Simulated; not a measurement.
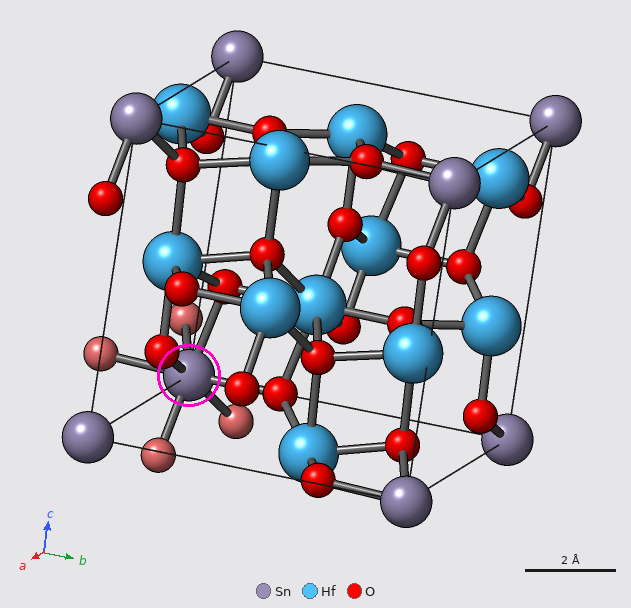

Ball-and-stick representation of a periodic structure, projected slightly off an axis. The frame is the simulation cell; atoms at its boundary are shown with their periodic copies. The neighbours of the ringed atom that lie outside the box are added in fainter colours.

Cell dimensions are a = 6.78 Å, b = 7.33 Å, c = 7.33 Å, α = 90.57°, β = 116.24°, γ = 116.24°.

Contacts drawn as bonds: Hf–O up to 2.64 Å, O–Sn up to 2.67 Å (cut-off distances).

The composition is Hf₇SnO₁₆.

Q: What does the coordination shell of Hf look like?

A: Each Hf has seven O at about 2.0 to 2.3 Å. Some metal-metal contacts may not be counted.

Q: One atom is circled. What is it, and what surrounds it?

A: It is the only tin atom in the cell, bonded to seven O at about 2.1 to 2.4 Å.

Q: In how many dimensions do the bonds extend?

A: The bonds build a three-dimensional framework.

The structure comes from a structure listed in the Materials Project, repeated into a supercell with a point defect put in. The atoms were relaxed in a fixed cell with the program, DFT PBE, scalar-relativistic, plane waves, PAW.

Cost: the PBE relaxation behind this (24 atoms in its input) took 14 s on 8 threads of Intel Xeon 6975P-C (Granite Rapids), with a peak memory of 1.3 GiB. Command: `dft run input.yaml --threads 8 --pin off --max-ram 16384MiB --backend cpu --events-out ev --progress --plain --runs-dir out`. The host was shared, so the time is rough. The program was a development build.
